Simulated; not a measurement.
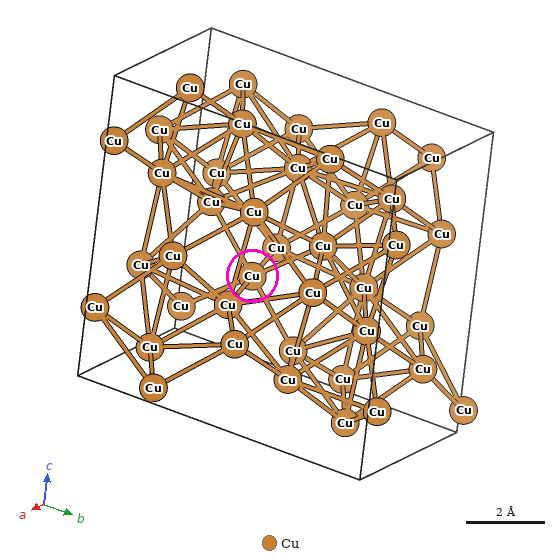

Ball-and-stick representation of a periodic structure, projected slightly off an axis. The frame is the supercell; atoms at its boundary are shown with their periodic copies. The host is Cu, in a cell of 32 sites, and the cell is neutral. A ring marks the defect's site.

Q: Where does the cell differ from the host, and how?

A: An interstitial copper atom. It is bonded to six Cu in an octahedral arrangement at about 2.2 Å. Some metal-metal contacts may not be counted.

The atoms were relaxed in the host's cell with DFT PBE, scalar-relativistic, plane waves, PAW.

Cost: the PBE relaxation behind this took 8.1 min (wall time) on 4 threads of Intel Xeon Platinum 8375C (Ice Lake). Shared machine; development build.
